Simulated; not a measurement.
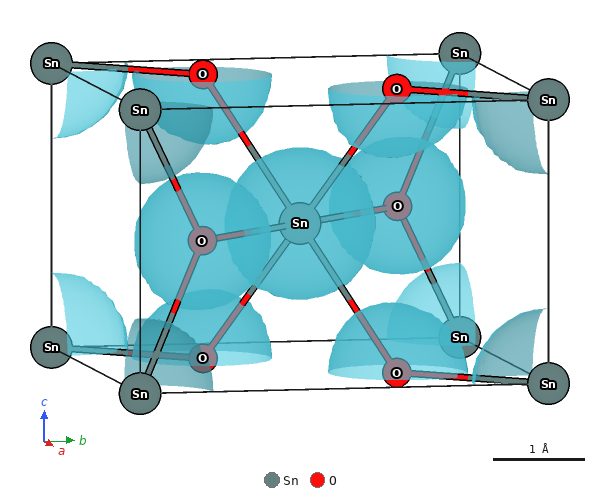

SnO2. Isosurface of the valence electron density at 1 e/Å³ (cyan), seen slightly off an axis. Sticks mark near contacts.

Space group P4₂/mnm; a cell that goes back to a database of computed crystals (as listed there, or changed since), not necessarily the ambient phase; computed pressure about 20 GPa in this cell.

Method: DFT r2SCAN, scalar-relativistic, plane waves, PAW.

In a PAW calculation such maps are meaningful between the atoms, not at the nuclei.

Input file:

```
crystal:
  lattice:
    - [4.6166843043, 0.0, 0.0]
    - [0.0, 4.6168074235, 0.0]
    - [0.0, 0.0, 3.1336800552]
  atoms:
    - { symbol: Sn, position: [0.5, 0.5, 0.5] }
    - { symbol: Sn, position: [0.0, 0.0, 0.0] }
    - { symbol: O, position: [0.3052751372, 0.3053198547, 0.0] }
    - { symbol: O, position: [0.8052751372, 0.1946801453, 0.5] }
    - { symbol: O, position: [0.1947248628, 0.8053198547, 0.5] }
    - { symbol: O, position: [0.6947248628, 0.6946801453, 0.0] }
basis:
  ecutwfc: 500
kpoints:
  mp_grid: { grid: [6, 6, 8] }
hamiltonian:
  xc: r2scan
scf:
  occupations: { method: gaussian, width: 0.02 }
output:
  forces: true
  stress: true
  eigenvalues: true
  write_density: true
  write_potential: true
  elf: true
  volumetric_format: npy
relax:
  adjacent_minimum: "off"
  f_tol: 0.008
  max_steps: 50
  cell: { stress_tol: 0.08, p_target: 20.0 }
```

Run with:

```sh
dft run input.yaml --threads 1 --pin off --max-ram 2560MiB --backend cpu --events-out ev --progress --plain --runs-dir out
```

Below, planes, directions and counts refer to the conventional cell (a = 4.61 Å, b = 4.61 Å, c = 3.15 Å, α = 90.00°, β = 90.00°, γ = 90.00°).

The fields are those of the run's last geometry, not of the input's.

Question: What does this surface tell about the bonding?

Answer: At this value the density breaks into separate islands; it holds about 70 % of the electrons treated as valence (semicore included). It bridges none of the near contacts. It is pinched off along the sampled Sn–O (1.99 Å) contacts. On the grid the lowest density along these lines, outside the cores, is 0.76 e/Å³ (Sn–O, 1.99 Å).

Question: Does the calculation give a band gap?

Answer: It is gapped, with a Kohn–Sham gap of 2.7 eV at the computed k-points, an upper bound to the gap of this method.

Time and hardware: the run behind this (6 atoms in its input) took 2.9 min on one thread of Intel Xeon at 2.5 GHz (Skylake/Cascade Lake), with a peak memory of 0.63 GiB. The host was shared, so the time is rough. The program was a development build.
